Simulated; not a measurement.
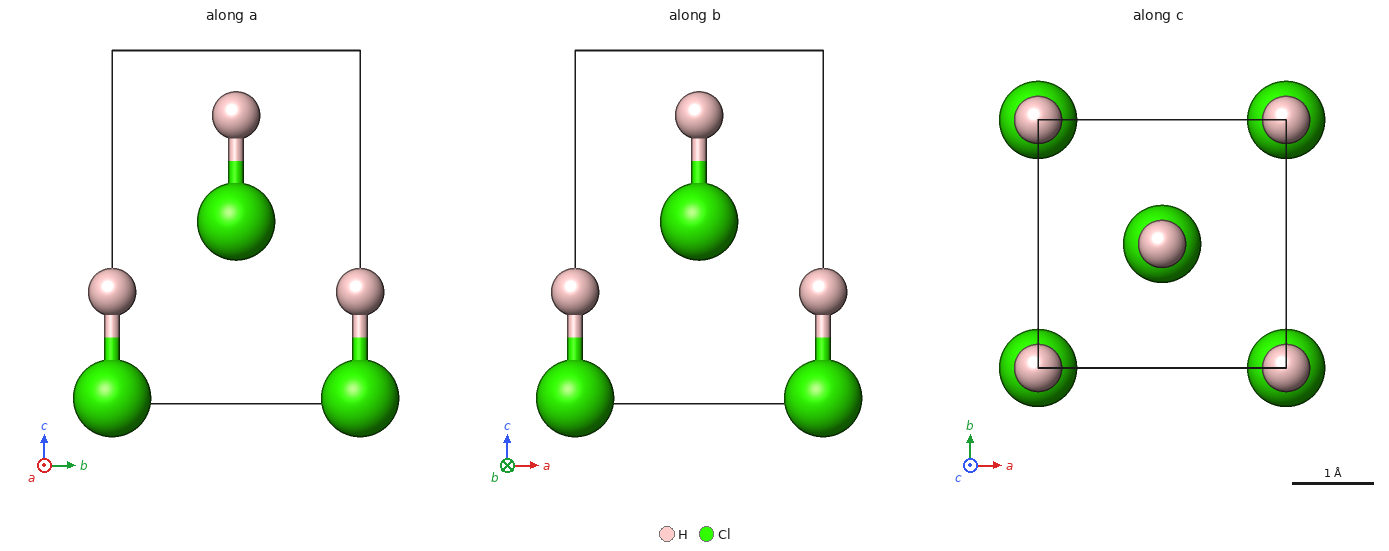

View along the a axis, along the b axis and along the c axis, drawn as a ball-and-stick model. One conventional unit cell is framed, with atoms on its boundary repeated. Finite groups of bonded atoms are drawn whole.

Count the atoms and give the formula.

Answer. HCl. The cell holds 2 H, 2 Cl, counting shared atoms by their share.

Determine the space group.

Answer. I4mm (No. 107), with H on 2a and Cl on 2a.

What does the coordination shell of Cl look like?

Answer. Each Cl has one H at about 1.3 Å.

In how many dimensions do the bonds extend?

Answer. The bonds build separate HCl groups.

The structure comes from a structure listed in the Materials Project. It was relaxed with DFT LDA, scalar-relativistic, plane waves, PAW under a constraint or pressure on the cell, so some stress remains.

At this level of theory the cell isn't at rest (compressed, at 20 GPa), so its distances can differ from those at equilibrium, the more so the softer the solid.

Time and hardware: the LDA cell relaxation behind this (2 atoms in its input) took 53 s (wall time) on one thread (processor not recorded). The program was a development build.
